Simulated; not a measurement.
Here is a crystal structure:

```
Hf B
1.0
     4.62000    0.00000    0.00000
     0.00000    4.62000    0.00000
     0.00000    0.00000    4.62000
Hf B
4 4
Direct
  0.00000 0.00000 0.50000
  0.00000 0.50000 0.00000
  0.50000 0.00000 0.00000
  0.50000 0.50000 0.50000
  0.50000 0.00000 0.50000
  0.50000 0.50000 0.00000
  0.00000 0.00000 0.00000
  0.00000 0.50000 0.50000
```

> What crystal do these data define?

It has the composition HfB. Space group: Fm-3m (No. 225). Lattice: face-centred cubic. Among the common structure types it is rock salt (NaCl type). Cell content 4 Hf, 4 B; Z = 4. The coordination shell of Hf holds six B in an octahedral arrangement at 2.31 Å. About every B there are six Hf in an octahedral arrangement at 2.31 Å. Some metal-metal contacts may not be counted. The bonds build a three-dimensional framework.

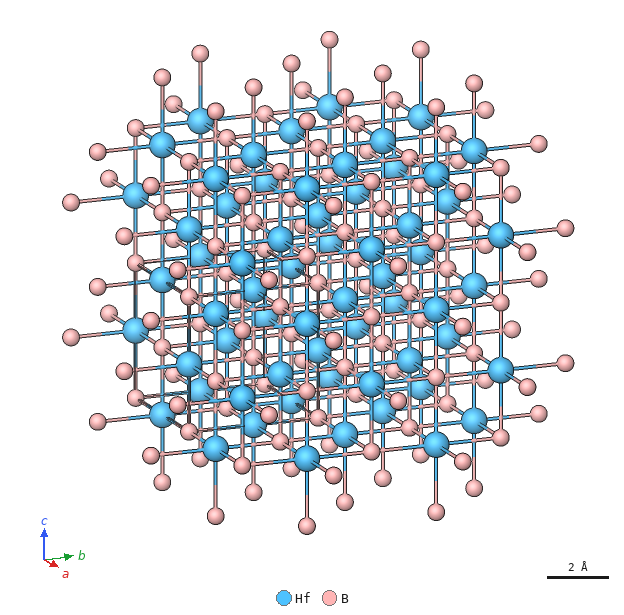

The crystal in a ball-and-stick representation, seen slightly off an axis. One conventional unit cell is drawn solid; the view covers 2×2×2 cells. Some neighbours outside the box are added.

The starting point was a structure as deposited in the Crystallography Open Database. The atoms were relaxed in a fixed cell with DFT, r2SCAN, all-electron LAPW, scalar-relativistic.

At this level of theory the cell isn't at rest (compressed, at 29 GPa), so its distances can differ from those at equilibrium, the more so the softer the solid.

Cost: the run behind this (2 atoms in its input) took 3.1 min (wall time) on one thread (processor not recorded). The command was `dft run input.yaml --threads 1 --pin off --max-ram 2048MiB --backend cpu --events-out ev --progress --plain --runs-dir out`. The program was a development build.
